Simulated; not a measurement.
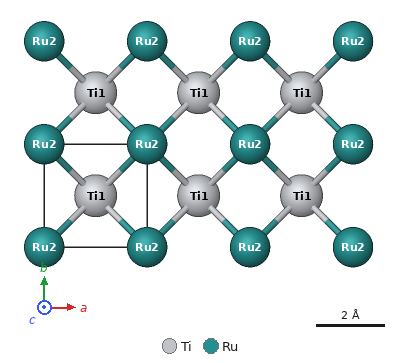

A crystal of TiRu (set up in Pm-3m), before the relaxation. Style: ball-and-stick. Shown: the cell of the calculation, repeated 3 × 2 × 1 with one cell outlined, along the c axis.

Case: the second end member.

All numbers below come from DFT PBE, scalar-relativistic, plane waves, PAW.

Input
```yaml
crystal:
  lattice:
    - [3.0541684778, 0.0, 0.0]
    - [0.0, 3.0541684778, 0.0]
    - [0.0, 0.0, 3.0541684778]
  atoms:
    - { symbol: Ti, position: [0.5, 0.5, 0.5] }
    - { symbol: Ru, position: [0.0, 0.0, 0.0] }
basis:
  ecutwfc: 420
kpoints:
  mp_grid: { grid: [14, 14, 14] }
hamiltonian:
  xc: pbe
scf:
  occupations: { method: gaussian, width: 0.1 }
output:
  forces: true
  stress: true
  eigenvalues: true
relax:
  adjacent_minimum: "off"
  f_tol: 0.005
  max_steps: 80
  cell: { stress_tol: 0.05 }
```

Command:
```bash
dft run input.yaml --threads 2 --pin off --max-ram 5120MiB --backend cpu --events-out ev --progress --plain --runs-dir out
```

Question: What does the optimiser find from here?

Answer: The atoms keep their places relative to the cell (all moves are under 0.005 Å). Cell: a = b = c 3.054 → 3.081 Å (+0.9 %). Volume +2.7 %. Some distances before and after: Ti1–Ti1 3.054 → 3.081 Å, Ti1–Ru2 2.645 → 2.669 Å. The space group stays Pm-3m (No. 221). After 3 accepted moves (4 points after the start) the energy has fallen by 7.1 meV per atom. All forces vanish by symmetry, so only the cell relaxes. Pressure: 6.05 GPa at the start and −0.01 GPa at the end. The SCF was repeated once at an unchanged geometry on a basis and grid sized afresh for the cell, which shifted the energy by 0.1 meV per atom at most.

History of the run:

```
step  E − E(0), meV/atom  pressure, GPa  volume, Å³/atom                      note
   0                0.00           6.05           14.245                          
   1               -3.00          -4.10           14.924                          
   2               -6.93          -0.19           14.641                          
   3               -6.95           0.00           14.628                          
   4               -7.06          -0.01           14.628  same geometry, new basis
```

After the run, drawn alike:

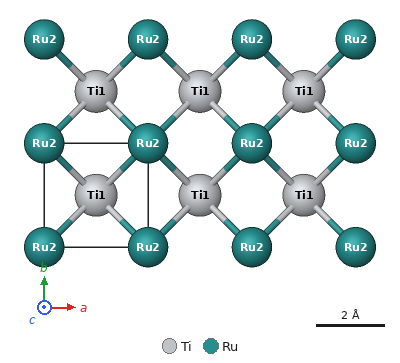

The PBE cell relaxation behind this (2 atoms in its input) took 10 s on 2 threads of Intel Xeon Platinum 8259CL (Skylake/Cascade Lake), with a peak memory of 0.44 GiB. The host was shared, and the program was a development build.
